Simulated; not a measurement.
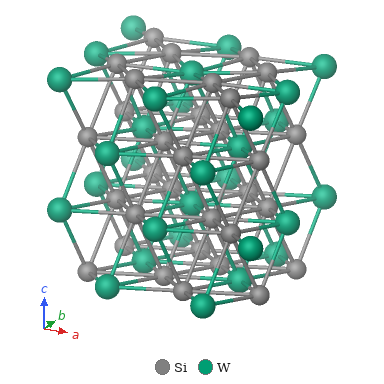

System: B on a slab of content Si₂W. The picture shows the clean slab (repeated in the plane, vacuum cut away).

Structure:
```yaml
crystal:
  lattice:
    - [4.52900, 0.00000, 0.00000]
    - [-2.26450, 3.90790, 0.00000]
    - [0.00000, 0.00000, 23.79350]
  atoms:
    - { symbol: Si, position: [0.16550, 0.33100, 0.35724] }
    - { symbol: Si, position: [0.83450, 0.66900, 0.35724] }
    - { symbol: W, position: [0.50000, 0.00000, 0.35724] }
    - { symbol: Si, position: [0.66550, 0.33100, 0.45241] }
    - { symbol: Si, position: [0.33450, 0.66900, 0.45241] }
    - { symbol: W, position: [0.00000, 0.00000, 0.45241] }
    - { symbol: Si, position: [0.16601, 0.33203, 0.54825] }
    - { symbol: Si, position: [0.83399, 0.66797, 0.54825] }
    - { symbol: W, position: [0.50000, 0.00000, 0.54623] }
    - { symbol: Si, position: [0.66143, 0.32287, 0.64448] }
    - { symbol: Si, position: [0.33857, 0.67713, 0.64448] }
    - { symbol: W, position: [0.00000, 0.00000, 0.63744] }
```

Calculation: adsorption at several starting sites on a slab cut from the named crystal, one adsorbate a surface cell, the lower planes held, the adsorption energy counts from the clean slab and the free, spin-polarised adsorbate, negative where bound, plane waves with PAW datasets, Γ-centred k mesh. Level: PBEsol, no spin polarisation.

| setting | value |
| --- | --- |
| crystal formula | Si2W |
| crystal space group number | 139 |
| Miller index h | 1 |
| Miller index k | 1 |
| Miller index l | 0 |
| top plane | Si2W |
| bottom plane | Si2W |
| planes | 4 |
| surface cell | (1, 1) |
| slab thickness as cut | 6.79 Å |
| vacuum | 17 Å |
| surface area | 17.7 Å² |
| wave cutoff | 420 eV |
| k mesh | 7×7×1 |
| occupations | Gaussian |
| smearing width | 0.1 eV |
| boundary | dipole corrected |
| adsorbate | B |

Sites are named by a rule of distances and placed in fractions of the cell vectors a and b; the slab's top layers relax too; key: 1 = top site at (0.34, 0.68); 2 = hollow site at (0.67, 0.00); 3 = bridge site at (0.67, 0.84).

Predict the adsorption energy of each starting site.

The adsorbate slid sideways from no. 1 (by 1.3 Å) and no. 3 (by 0.9 Å). Among these starts the lowest are no. 2 and no. 3, which are equal within what the calculation resolves; no. 1 is 0.073 eV higher. In rising order: no. 2 (−5.146), no. 3 (−5.146), no. 1 (−5.073), in eV. The height over highest slab atom, in Å, is 1.169 for no. 1, 1.182 for no. 2 and 1.182 for no. 3. The lateral move, in Å, is 1.26 for no. 1, 0.29 for no. 2 and 0.92 for no. 3.

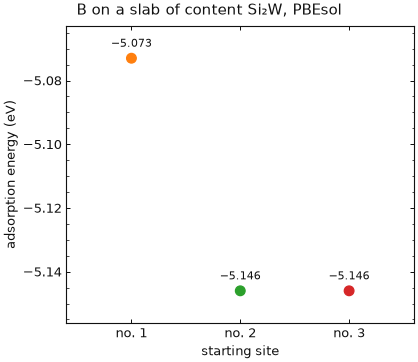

Keep in mind: xc potential rough in thin density.

Cost: 4 timed runs behind this (PBEsol relaxation; inputs of 12 to 13 atoms) took 2.4 to 8 min of wall time each, on one thread of AMD EPYC 9R45 (Zen 5) or Intel Xeon Platinum 8488C (Sapphire Rapids). Launch command: `dft run input.yaml --threads 1 --pin off --max-ram 2560MiB --backend cpu --events-out ev --progress --plain --runs-dir out`. The hosts were shared, so the times are rough. The program was a development build.
